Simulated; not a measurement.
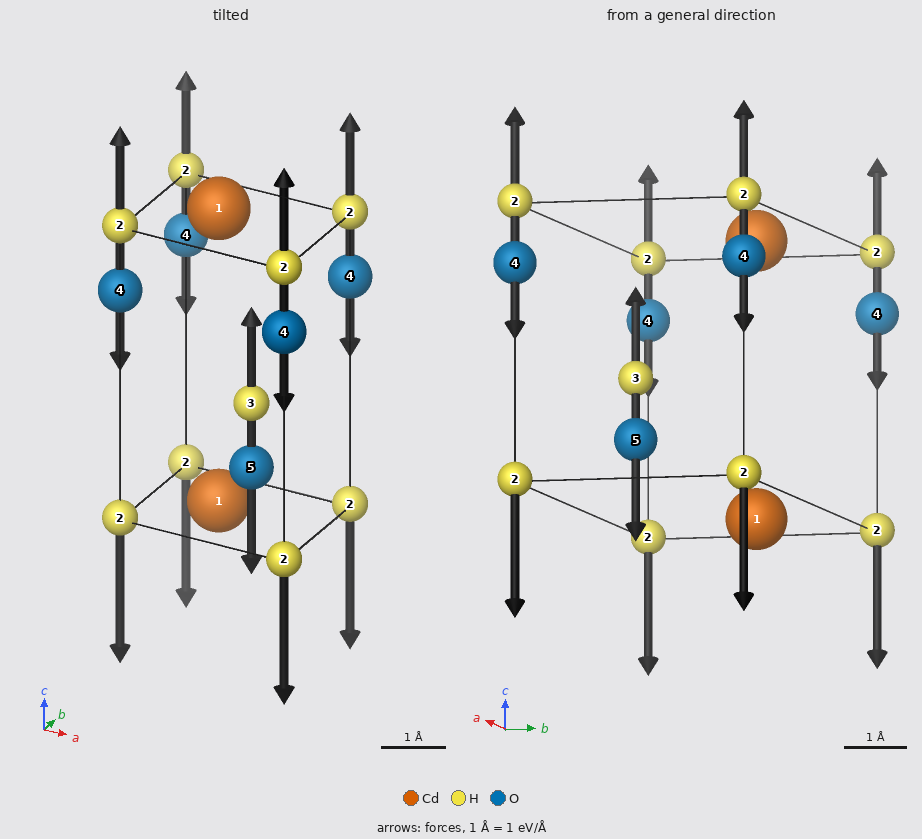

This spheres-only model is shown slightly off an axis and from a general direction. Atoms at the boundary of the simulation cell (the box) are drawn once for each face, edge or corner they touch. The arrows are the computed forces on the atoms.

System: CdH₂O₂. Electronic-structure method: DFT PBE, scalar-relativistic, plane waves, PAW. Parameters: a 420 eV plane-wave basis, a 9×9×8 mesh of k-points, Gaussian smearing of 0.05 eV, no spin polarisation.

> Is the structure at a minimum of the energy?

No. The atoms still feel forces of up to about 2.5 eV/Å, far above a usual threshold of 0.01 to 0.03 eV/Å.

Origin of the cell: a structure listed in the Materials Project. The cell was then strained or its atoms displaced on purpose. The program was used for an electronic-structure calculation on it.

Time and hardware: the PBE single point behind this (5 atoms in its input) took 9.5 s on one thread (processor not recorded). The program was a development build.
